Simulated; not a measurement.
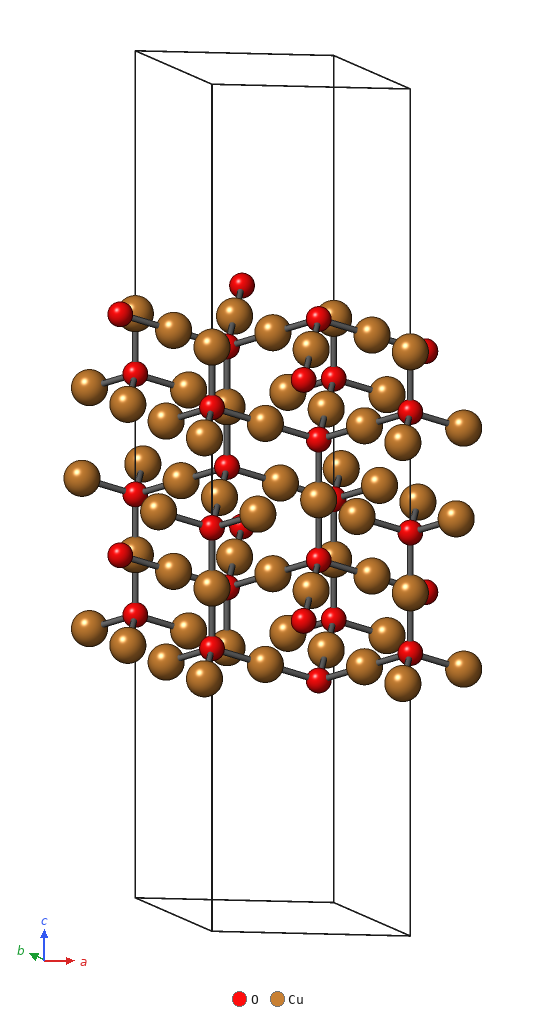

An orthographic ball-and-stick view of the structure, from the side at a slight tilt. The edges of the simulation cell are marked. The first bonded neighbours in the surrounding cells are also shown.

Cu2O, a = 6.08 Å, b = 6.08 Å, c = 26.17 Å, α = 90.00°, β = 90.00°, γ = 120.00°.

Theory: DFT PBE, scalar-relativistic, plane waves, PAW. Numerical settings: cutoff 420 eV, k-grid 6×6×1, Gaussian smearing of 0.05 eV, no spin polarisation.

> Is it conducting or gapped at this level?

A semiconductor at this level, with a gap of 0.40 eV on the k-mesh (the true edges may lie between mesh points, so the gap can be somewhat smaller).

The cell started as a structure based on an entry of the Materials Project, from which, or from its relaxed cell, a slab was cut. Earlier steps of the study may have refined or changed the cell and positions. It was the input of a calculation with the program.

At this level of theory the cell isn't at rest (forces up to 0.7 eV/Å), so its distances can differ from those at equilibrium, the more so the softer the solid.

The PBE single point behind this (30 atoms in its input) took 50 s of wall time on 8 threads of Arm Neoverse V2, with a peak memory of 5.9 GiB. The command was `dft run input.yaml --threads 8 --pin off --max-ram 20480MiB --backend cpu --events-out ev --progress --plain --runs-dir out`. The host was shared with other jobs. The program was a development build.
